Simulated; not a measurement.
The structure in question:

```cif
data_structure
_symmetry_space_group_name_H-M 'R -3 m :H'
_symmetry_Int_Tables_number 166
_cell_length_a 3.0331
_cell_length_b 3.0331
_cell_length_c 15.4507
_cell_angle_alpha 90.000
_cell_angle_beta 90.000
_cell_angle_gamma 120.000
_cell_volume 123.10
loop_
_atom_site_label
_atom_site_type_symbol
_atom_site_symmetry_multiplicity
_atom_site_Wyckoff_symbol
_atom_site_fract_x
_atom_site_fract_y
_atom_site_fract_z
_atom_site_occupancy
Zr1 Zr 3 a 0.00000 0.00000 0.00000 1
Pt1 Pt 3 b 0.33333 0.66667 0.16667 1
```

Q: Describe what this structure looks like.

A: The formula is ZrPt. Space group: R-3m (No. 166). Lattice: rhombohedral (trigonal R). Atoms per cell: 6 (3 Zr, 3 Pt). Zr bonds to six Zr and six Pt in a cuboctahedral arrangement (3.03 Å to Zr, 3.11 Å to Pt). Each Pt is bonded to six Zr and six Pt in a cuboctahedral arrangement (3.11 Å to Zr, 3.03 Å to Pt). The bonds build a three-dimensional framework.

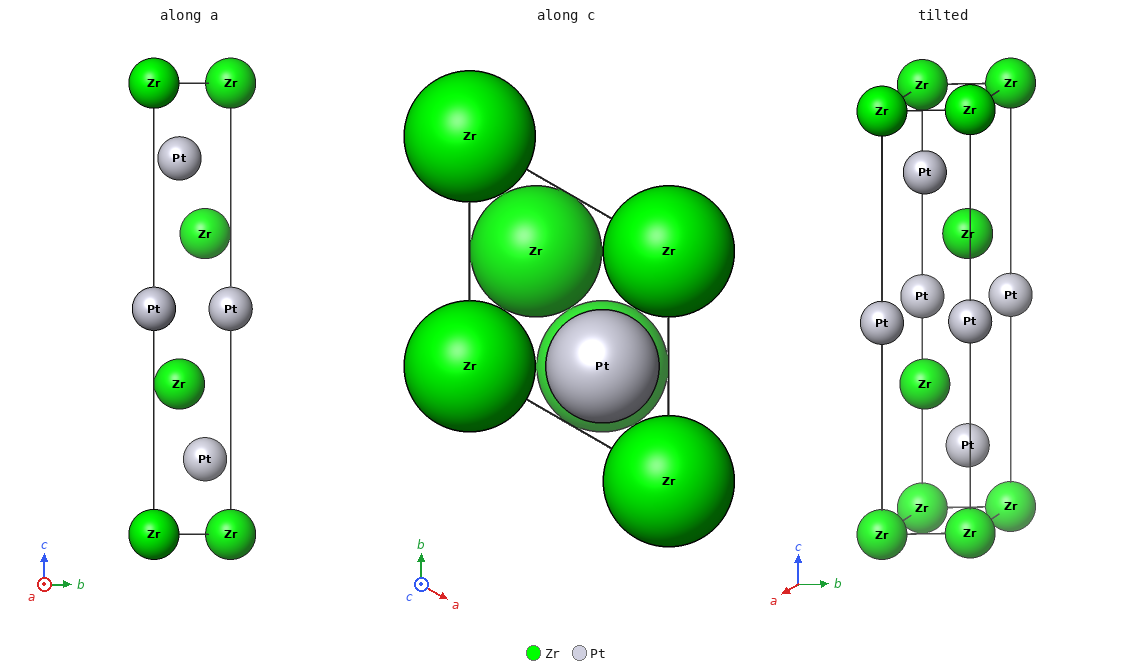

Figure: spheres-only view along the a axis, along the c axis and slightly off an axis. The wireframe shows the conventional unit cell. Colours: zirconium green, platinum light grey.

The structure comes from a structure listed in the Materials Project, with elements exchanged, so it need not be a known form of the compound. The cell was then strained or its atoms displaced on purpose. The program was used for an electronic-structure calculation on it.

At this level of theory the cell isn't at rest (stretched, at -18 GPa), so its distances can differ from those at equilibrium, the more so the softer the solid.

Timing: the PBEsol single point behind this (2 atoms in its input) took 15 s of wall time on one thread (processor not recorded). The program was a development build.
